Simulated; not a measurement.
```xyz
10
Lattice="4.3824 0.0000 0.0000 0.0000 4.3824 0.0000 0.0000 0.0000 9.9739" Properties=species:S:1:pos:R:3 pbc="T T T"
Eu    0.0000    0.0000    9.9728
Eu    2.1912    2.1912    4.9859
Ge    2.1912    0.0000    2.4705
Ge    0.0000    2.1912    7.4575
Ge    0.0000    2.1912    2.4705
Ge    2.1912    0.0000    7.4575
Ge    0.0000    0.0000    5.8166
Ge    2.1912    2.1912    0.8296
Ni    0.0000    0.0000    3.4613
Ni    2.1912    2.1912    8.4482
```

Space group I4mm; a structure from a database of computed crystals, not necessarily the ambient phase; started from the EuNiGe3 prototype, which need not be the ambient phase; Hubbard U of 6 eV on Eu f only; spin-polarised.

These are results of an electronic-structure code, DFT PBE+U, scalar-relativistic, plane waves, PAW, not measurements.

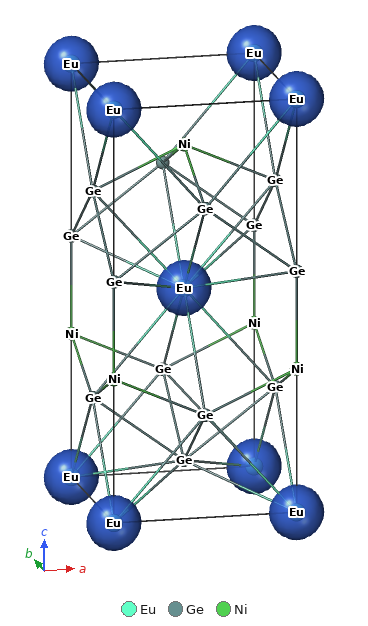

EuNiGe3. Isosurface of the spin density at +1.5 e/Å³ (blue), seen slightly off an axis. Sticks mark near contacts.

Core electrons are frozen (PAW), and the valence fields are smoothed inside the atomic spheres.

Describe the spin distribution.

Answer. The spin density sits on Eu: +6.9 μB (×2) in one cell of 10 atoms: parallel moments, as they must be, since the calculation's own cell holds one magnetic site. The cell of the calculation (5 atoms) carries 7.0 μB of net spin moment.

The PBE+U single point behind this (5 atoms in its input) took 26 s (wall time) on 4 threads of Arm Neoverse V2, with a peak memory of 0.88 GiB. Launch command: `dft run input.yaml --threads 4 --pin off --max-ram 7168MiB --backend cpu --events-out ev --progress --plain --runs-dir out`. The host was shared with other jobs. The program was a development build.
